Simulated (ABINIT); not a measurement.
**PrHg: geometry relaxation (part 1 of 3)**

System: PrHg (Pm-3m, 2 atoms in the cell).
Method: Kohn-Sham DFT of a periodic cell, PBEsol, DFT+U, unnamed-code PAW PBE default generated set, frozen core, spin-polarised (ABINIT 10.8.3).

The structure derives from an entry of the Crystallography Open Database.

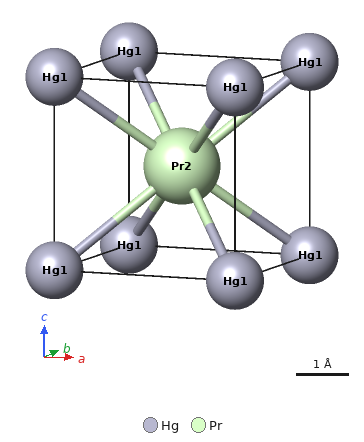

**Figure 1.** The structure as given in the input (ball-and-stick view of the cell of the calculation, seen slightly off an axis; atoms are numbered from 1 in the order of the input). An atom can appear more than once, as a periodic image.

**Summary**

| quantity | value |
| --- | --- |
| outcome | converged |
| space group (tolerance 0.01 Å) | Pm-3m (221) |
| electrons treated | 33 |
| free energy | −5537.9537 eV |
| Fermi energy | 6.417 eV |
| gap on the k-point mesh | none (metallic) |
| net moment of the cell | 2.89 μB |
| pressure | 0.00 GPa |
| final volume | 56.00 Å³ |
| largest force (length of the vector) at the end | under 0.001 eV/Å |
| final cell | a = 3.826 Å, b = 3.826 Å, c = 3.826 Å, α = 90.00°, β = 90.00°, γ = 90.00° |
| hardware | 1 thread of Arm Neoverse V1, 112 GiB of memory available, shared host |
| wall time | 8.7 min |
| peak memory | 0.34 GiB |

Points of doubt noted for this run: libxc opposed gradients. DFT+U on an f shell has many self-consistent states, and spin–orbit coupling is left out here.

**The input**
```
# Pseudopotentials
pp_dirpath "./"
pseudos "Hg.GGA_PBE-dft.xml, Pr.GGA_PBE-dft.xml"

# Structure
acell 3*1.0
rprim
     7.1790695475     0.0000000000     0.0000000000
     0.0000000000     7.1790695475     0.0000000000
     0.0000000000     0.0000000000     7.1790695475
ntypat 2
znucl 80 59
natom 2
typat 1 2
chkprim 0
chksymtnons 0
tolsym 1.0e-6
xred
            0.0            0.0            0.0
            1/2            1/2            1/2

# Plane-wave basis
ecut 15.4
pawecutdg 30.8
pawxcdev 0
ecutsm 0.5

# k points
kptopt 1
ngkpt 5 5 5
nshiftk 1
shiftk 0.0 0.0 0.0

# Exchange and correlation
ixc -116133

# Bands and occupations
nband 24
occopt 3
tsmear 0.00183747

# Spin
nsppol 2
spinat
     0.0000000000     0.0000000000     0.0000000000
     0.0000000000     0.0000000000     2.0000000000

# DFT+U
usepawu 2
lpawu -1 3
upawu 0.0 7.0 eV
jpawu 0.0 0.7 eV

# SCF cycle
nstep 80
tolvrs 1.0e-10

# Output
iomode 3
prteig 0
prtebands 0
prtwf 0
prtden 0

# Relaxation
ionmov 2
optcell 2
ntime 50
tolmxf 2.0e-5
dilatmx 1.08
```

Launched with:
```bash
abinit run.abi > log 2>&1
```

**The program's output**
```
.Version 10.8.3 of ABINIT
 Symmetries : space group Pm -3 m (#221); Bravais cP (primitive cubic)
================================================================================
 Values of the parameters that define the memory need of the present run
     intxc =       0    ionmov =       2      iscf =      17    lmnmax =      40
     lnmax =      10     mgfft =      30  mpssoang =       4    mqgrid =    3001
     natom =       2  nloc_mem =       2    nspden =       2   nspinor =       1
    nsppol =       2      nsym =      48    n1xccc =       1    ntypat =       2
    occopt =       3   xclevel =       2
       mpw =        1361          nfft =       27000          nkpt =          10
 PAW method is used; the additional fine FFT grid is defined by:
   mgfftf=        40    nfftf =     64000
================================================================================
================================================================================

--------------------------------------------------------------------------------
------------- Echo of variables that govern the present computation ------------
--------------------------------------------------------------------------------
 -outvars: echo values of preprocessed input variables --------
            acell      1.0000000000E+00  1.0000000000E+00  1.0000000000E+00 Bohr
              amu      2.00590000E+02  1.40907650E+02
          chkprim           0
      chksymtnons           0
          dilatmx      1.08000000E+00
             ecut      1.54000000E+01 Hartree
           ecutsm      5.00000000E-01 Hartree
           ionmov           2
              ixc     -116133
            jpawu      0.00000000E+00  2.57245255E-02 Hartree
         kptrlatt        5    0    0      0    5    0      0    0    5
          kptrlen      3.58953477E+01
            lpawu          -1       3
            natom           2
            nband          24
            ngfft          30      30      30
          ngfftdg          40      40      40
             nkpt          10
           nspden           2
           nsppol           2
            nstep          80
             nsym          48
            ntime          50
           ntypat           2
           occopt           3
          optcell           2
        pawecutdg      3.08000000E+01 Hartree
         pawxcdev           0
           prtden           0
        prtebands           0
           prteig           0
            prtwf           0
            rprim      7.1790695475E+00  0.0000000000E+00  0.0000000000E+00
                       0.0000000000E+00  7.1790695475E+00  0.0000000000E+00
                       0.0000000000E+00  0.0000000000E+00  7.1790695475E+00
          spgroup         221
           spinat      0.0000000000E+00  0.0000000000E+00  0.0000000000E+00
                       0.0000000000E+00  0.0000000000E+00  2.0000000000E+00
           tolmxf      2.00000000E-05
           tolsym      1.00000000E-06
           tolvrs      1.00000000E-10
           tsmear      1.83747000E-03 Hartree
            typat      1  2
            upawu      0.00000000E+00  2.57245255E-01 Hartree
          usepawu           2
           useylm           1
           xangst      0.0000000000E+00  0.0000000000E+00  0.0000000000E+00
                       1.8994999987E+00  1.8994999987E+00  1.8994999987E+00
            xcart      0.0000000000E+00  0.0000000000E+00  0.0000000000E+00
                       3.5895347738E+00  3.5895347738E+00  3.5895347738E+00
             xred      0.0000000000E+00  0.0000000000E+00  0.0000000000E+00
                       5.0000000000E-01  5.0000000000E-01  5.0000000000E-01
            znucl       80.00000   59.00000

================================================================================

 chkinp: Checking input parameters for consistency.

================================================================================
== DATASET  1 ==================================================================

--- !DatasetInfo
iteration_state: {dtset: 1, }
dimensions: {natom: 2, nkpt: 10, mband: 24, nsppol: 2, nspinor: 1, nspden: 2, mpw: 1361, }
cutoff_energies: {ecut:  15.4, pawecutdg:  30.8, }
electrons: {nelect:   3.30000000E+01, charge:   0.00000000E+00, occopt:   3.00000000E+00, tsmear:   1.83747000E-03, }
meta: {optdriver: 0, ionmov: 2, optcell: 2, iscf: 17, paral_kgb: 0, }
...

 Real(R)+Recip(G) space primitive vectors, cartesian coordinates (Bohr,Bohr^-1):
 R(1)=  7.1790695  0.0000000  0.0000000  G(1)=  0.1392938  0.0000000  0.0000000
 R(2)=  0.0000000  7.1790695  0.0000000  G(2)=  0.0000000  0.1392938  0.0000000
 R(3)=  0.0000000  0.0000000  7.1790695  G(3)=  0.0000000  0.0000000  0.1392938
 Unit cell volume ucvol=  3.7000235E+02 bohr^3
 Angles (23,13,12)=  9.00000000E+01  9.00000000E+01  9.00000000E+01 degrees

 Coarse grid specifications (used for wave-functions):

 getcut: wavevector=  0.0000  0.0000  0.0000  ngfft=  30  30  30
         ecut(hartree)=     17.963   => boxcut(ratio)=   2.19030

 Fine grid specifications (used for densities):

 getcut: wavevector=  0.0000  0.0000  0.0000  ngfft=  40  40  40
         ecut(hartree)=     35.925   => boxcut(ratio)=   2.06504

--- Pseudopotential description ------------------------------------------------
- pspini: atom type   1  psp file is ./Hg.GGA_PBE-dft.xml
 Pseudopotential format is: paw10
 basis_size (lnmax)=  8 (lmn_size= 26), orbitals=   0   0   0   1   1   2   2   3
 Spheres core radius: rc_sph= 2.63805767
 Shapefunction is NUMERIC type: directly read from atomic data file
 Radius for shape functions =  2.63805767
 Compensation charge density is not taken into account in XC energy/potential

- pspini: atom type   2  psp file is ./Pr.GGA_PBE-dft.xml
 Pseudopotential format is: paw10
 basis_size (lnmax)= 10 (lmn_size= 40), orbitals=   0   0   0   1   1   2   2   3   3   3
 Spheres core radius: rc_sph= 2.63805767
 Shapefunction is NUMERIC type: directly read from atomic data file
 Radius for shape functions =  2.63805767
 Compensation charge density is not taken into account in XC energy/potential

   3.43642389E+03                                ecore*ucvol(ha*bohr**3)
--------------------------------------------------------------------------------

 ******************************************
 DFT+U Method used: AMF
 ******************************************

================================================================================

=== [ionmov= 2] Broyden-Fletcher-Goldfarb-Shanno method (forces)
================================================================================

--- Iteration: ( 1/50) Internal Cycle: (1/1)
--------------------------------------------------------------------------------

---SELF-CONSISTENT-FIELD CONVERGENCE--------------------------------------------

--- !BeginCycle
iteration_state: {dtset: 1, itime: 1, icycle: 1, }
solver: {iscf: 17, nstep: 80, nline: 4, wfoptalg: 10, }
tolerances: {tolvrs: 1.00E-10, }
...

     iter   Etot(hartree)      deltaE(h)  residm     nres2   difmagsph maxmagsph
 ETOT  1  -195.94619178719    -1.959E+02 6.184E+00 1.095E+02 3.285E+00 3.285E+00
 ETOT  2  -203.21577672423    -7.270E+00 2.079E-01 2.527E+02 2.980E+00 3.048E-01
 ETOT  3  -203.60475645337    -3.890E-01 3.207E-01 3.282E+02 4.597E+00 4.902E+00
 ETOT  4  -203.50318889410     1.016E-01 2.498E-01 2.466E+02 1.884E-01 4.713E+00
 ETOT  5  -203.49261012641     1.058E-02 1.086E-01 1.874E+01 1.683E+00 3.030E+00
 ETOT  6  -203.50641380660    -1.380E-02 4.601E-01 1.953E+01 2.354E-01 3.266E+00
 ETOT  7  -203.48923109336     1.718E-02 4.906E-01 3.912E-01 6.645E-01 2.601E+00
 ETOT  8  -203.50549496087    -1.626E-02 1.644E-01 8.649E+00 4.018E-01 2.199E+00
 ETOT  9  -203.51440715664    -8.912E-03 7.340E-02 1.455E+00 1.806E-01 2.380E+00
 ETOT 10  -203.51321530376     1.192E-03 1.011E-01 7.878E-01 1.891E-01 2.569E+00
 ETOT 11  -203.51541693321    -2.202E-03 6.672E-03 1.605E-01 1.405E-02 2.555E+00
 ETOT 12  -203.51589333716    -4.764E-04 1.873E-03 1.598E-01 1.652E-02 2.572E+00
 ETOT 13  -203.51590196532    -8.628E-06 1.677E-02 2.488E-03 3.787E-02 2.534E+00
 ETOT 14  -203.51590983923    -7.874E-06 7.986E-04 3.380E-03 8.140E-04 2.533E+00
 ETOT 15  -203.51591257467    -2.735E-06 2.008E-03 8.077E-05 7.018E-03 2.540E+00
 ETOT 16  -203.51591364839    -1.074E-06 4.743E-04 8.523E-04 2.754E-03 2.537E+00
 ETOT 17  -203.51591359507     5.332E-08 8.846E-04 4.394E-05 1.947E-03 2.539E+00
 ETOT 18  -203.51591360245    -7.375E-09 4.609E-04 3.907E-05 1.465E-03 2.541E+00
 ETOT 19  -203.51591359714     5.312E-09 7.706E-04 5.952E-07 6.239E-04 2.540E+00
 ETOT 20  -203.51591359850    -1.361E-09 5.732E-04 7.799E-07 1.553E-04 2.540E+00
 ETOT 21  -203.51591359861    -1.111E-10 6.173E-04 2.857E-07 3.117E-05 2.540E+00
 ETOT 22  -203.51591359854     7.248E-11 6.767E-04 2.641E-08 3.468E-05 2.540E+00
 ETOT 23  -203.51591359853     6.679E-12 5.348E-04 4.912E-11 1.783E-05 2.540E+00

 At SCF step   23       nres2   =  4.91E-11 < tolvrs=  1.00E-10 =>converged.

 Cartesian components of stress tensor (hartree/bohr^3)
  sigma(1 1)= -3.35507023E-05  sigma(3 2)=  0.00000000E+00
  sigma(2 2)= -3.35507023E-05  sigma(3 1)=  0.00000000E+00
  sigma(3 3)= -3.35507023E-05  sigma(2 1)=  0.00000000E+00

--- !ResultsGS
iteration_state: {dtset: 1, itime: 1, icycle: 1, }
comment   : Summary of ground state results
lattice_vectors:
- [  7.1790695,   0.0000000,   0.0000000, ]
- [  0.0000000,   7.1790695,   0.0000000, ]
- [  0.0000000,   0.0000000,   7.1790695, ]
lattice_lengths: [   7.17907,    7.17907,    7.17907, ]
lattice_angles: [ 90.000,  90.000,  90.000, ] # degrees, (23, 13, 12)
lattice_volume:   3.7000235E+02
convergence: {deltae:  6.679E-12, res2:  4.912E-11, residm:  5.348E-04, diffor: null, }
etotal    :  -2.03515914E+02
entropy   :   0.00000000E+00
fermie    :   2.42502018E-01
cartesian_stress_tensor: # hartree/bohr^3
- [ -3.35507023E-05,   0.00000000E+00,   0.00000000E+00, ]
- [  0.00000000E+00,  -3.35507023E-05,   0.00000000E+00, ]
- [  0.00000000E+00,   0.00000000E+00,  -3.35507023E-05, ]
pressure_GPa:   9.8710E-01
xred      :
- [  0.0000E+00,   0.0000E+00,   0.0000E+00, Hg]
- [  5.0000E-01,   5.0000E-01,   5.0000E-01, Pr]
cartesian_forces: # hartree/bohr
- [ -0.00000000E+00,  -0.00000000E+00,  -0.00000000E+00, ]
- [ -0.00000000E+00,  -0.00000000E+00,  -0.00000000E+00, ]
force_length_stats: {min:   0.00000000E+00, max:   0.00000000E+00, mean:   0.00000000E+00, }
...

 Integrated electronic and magnetization densities in atomic spheres:
 ------------------------------------------------------------------------------------------------------------
 Radius=ratsph(iatom), smearing ratsm=  0.0000. Diff(up-dn)=approximate z local magnetic moment.
    Atom    Radius    up_density   dn_density  Total(up+dn)  Diff(up-dn)
    1 Hg   2.63806     9.351233     9.315956     18.667189     0.035276
    2 Pr   2.63806     6.524558     3.984579     10.509137     2.539978
 ------------------------------------------------------------------------------------------------------------
  Sum:                15.875790    13.300536     29.176326     2.575255
 Total magnetization (from the atomic spheres):                2.575255
 Total magnetization (exact up - dn):                          2.898990

 ---------- DFT+U DATA ---------------------------------------------------

 ====== For Atom     2, occupations for correlated orbitals. lpawu =   3

 Atom   2. Occ. for lpawu and for spin  1 =   2.39499
 Atom   2. Occ. for lpawu and for spin  2 =   0.02441
 => On atom   2,  local Mag. for lpawu is       -2.370578

 == Occupation matrix for correlated orbitals:

 Occupation matrix for spin  1
     0.29610    0.00000    0.22699    0.00000    0.00000    0.00000    0.00000
     0.00000    0.97007    0.00000    0.00000    0.00000    0.00000    0.00000
     0.22699    0.00000    0.17888    0.00000    0.00000    0.00000    0.00000
     0.00000    0.00000    0.00000    0.47192    0.00000    0.00000    0.00000
     0.00000    0.00000    0.00000    0.00000    0.17888    0.00000   -0.22699
     0.00000    0.00000    0.00000    0.00000    0.00000    0.00305    0.00000
     0.00000    0.00000    0.00000    0.00000   -0.22699    0.00000    0.29610
```
